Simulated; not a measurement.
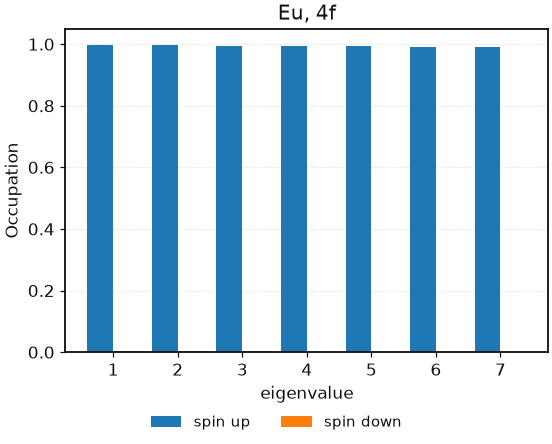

Eigenvalues of the local occupation matrix of the f shell (Löwdin-orthogonalised atomic projectors).

Structure: EuMn₂As₂, space group P1, 5 atoms in the cell, EuMn2As2 type, strain e5 = +0.02, atoms carried along.

Level of theory: DFT PBE+U, scalar-relativistic, plane waves, PAW, Ueff = 6 eV on Eu f, spin-polarised, 8×8×4 k mesh, 420 eV cutoff.

### How many states of the shell are filled, counting eigenvalues over 0.6?

Counting eigenvalues over 0.6 as filled, Eu has 7 filled f states (f⁷), 7 up and 0 down; the eigenvalues sum to 7.0.

Spin-orbit coupling is left out, which matters for Eu. Open shells can settle in several states, and this one need not be the lowest.

Cost: the PBE+U single point behind this (5 atoms in its input) took 83 s on 4 threads of Arm Neoverse V2, with a peak memory of 1.5 GiB. The host was shared with other jobs. The program was a development build.
